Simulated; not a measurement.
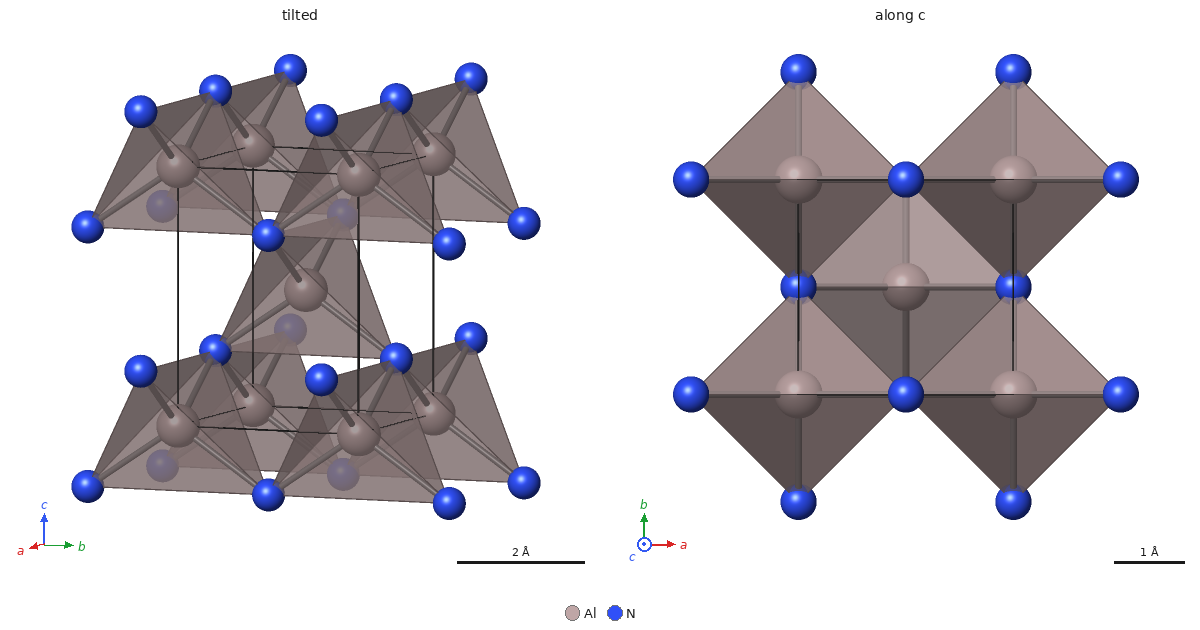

Polyhedral model, viewed slightly off an axis and along the c axis. The edges of the conventional unit cell are marked. Some neighbours outside the box are added.

AlN, space group I-4m2 (No. 119), a = 3.090 Å, b = 3.090 Å, c = 4.127 Å, α = 90.00°, β = 90.00°, γ = 90.00°. The structure comes from a structure listed in the Materials Project. The cell was then strained or its atoms displaced on purpose. It went into a calculation with the program.

This one geometry was computed with an electronic-structure code (DFT, plane waves, PAW) at three levels of theory: HSE06, PBE and r2SCAN. It was relaxed with r2SCAN and then strained.

Which level gives the highest pressure at this volume, and what does that say about its equilibrium volume?

Answer. Highest: PBE (17.7 GPa), which points to the largest equilibrium volume. Lowest, with the smallest volume: HSE06 (12.4 GPa). Levels within 0.5 GPa of each other can't be told apart.

How does the band gap change with the level of theory?

Answer. PBE: a gap of 3.05 eV, indirect; r2SCAN: a gap of 3.68 eV, indirect; HSE06: a gap of 4.30 eV, indirect.

Collect the results in a table.

Answer.
| level | cutoff (eV) | k-mesh of the run's cell | gap (eV) | pressure (GPa) |
| --- | --- | --- | --- | --- |
| HSE06 | 420 | 8×8×8 | 4.30 | 12.4 |
| PBE | 420 | 10×10×10 | 3.05 | 17.7 |
| r2SCAN | 500 | 10×10×10 | 3.68 | 13.1 |

Gaps are taken on the k-mesh, the band path or extra points of each run.

Wall time of the runs with 2 atoms in the input: PBE single point, 0.66 s; r2SCAN single point, 1.3 s; HSE06 single point, 11 s. They ran on 4 threads of Arm Neoverse V2. Launch command: `dft run input.yaml --threads 4 --pin off --max-ram 5529MiB --backend cpu --events-out ev --progress --plain --runs-dir out`. The times give a sense of scale, and aren't a controlled comparison. The hosts were shared with other jobs. The program was a development build.
